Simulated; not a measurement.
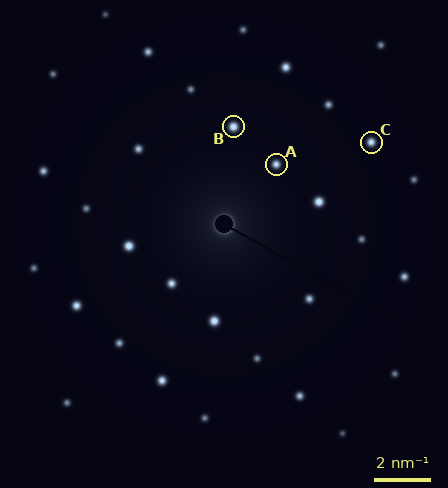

Kinematic zone-axis pattern, calculated for 200 keV electrons with B = 0.3 Å². The zone axis points towards the electron source and the pattern is seen from the source side.

The sample is TiO2, space group Pbcn (No. 60), a = 4.545 Å, b = 5.514 Å, c = 4.894 Å. Structure: coordinates from a relaxation with DFT r2SCAN, scalar-relativistic, plane waves, PAW.

```
Ti O
1.0
     4.54493    0.00000    0.00000
     0.00000    5.51370    0.00000
     0.00000    0.00000    4.89415
Ti O
4 8
Direct
  0.50000 0.67570 0.75000
  0.00000 0.82430 0.25000
  0.50000 0.32430 0.25000
  0.00000 0.17570 0.75000
  0.72890 0.61823 0.08086
  0.22890 0.88177 0.91914
  0.77110 0.88177 0.58086
  0.27110 0.61823 0.41914
  0.72890 0.38177 0.58086
  0.22890 0.11823 0.41914
  0.77110 0.11823 0.08086
  0.27110 0.38177 0.91914
```

Spot A is indexed -1 1 0 and spot B -1 1 1.

> What are the indices of the remaining marked spot?

C = 3A − B = -2 2 -1 (d = 1.651 Å).

> Find the zone axis.

The cross product of A and B is parallel to [110]; every spot obeys hu + kv + lw = 0.

Time and hardware: the r2SCAN cell relaxation behind this (12 atoms in its input) took 58 s (wall time) on 4 threads of AMD EPYC 7R43 (Zen 3), with a peak memory of 1 GiB. The host was shared with other jobs. The program was a development build.
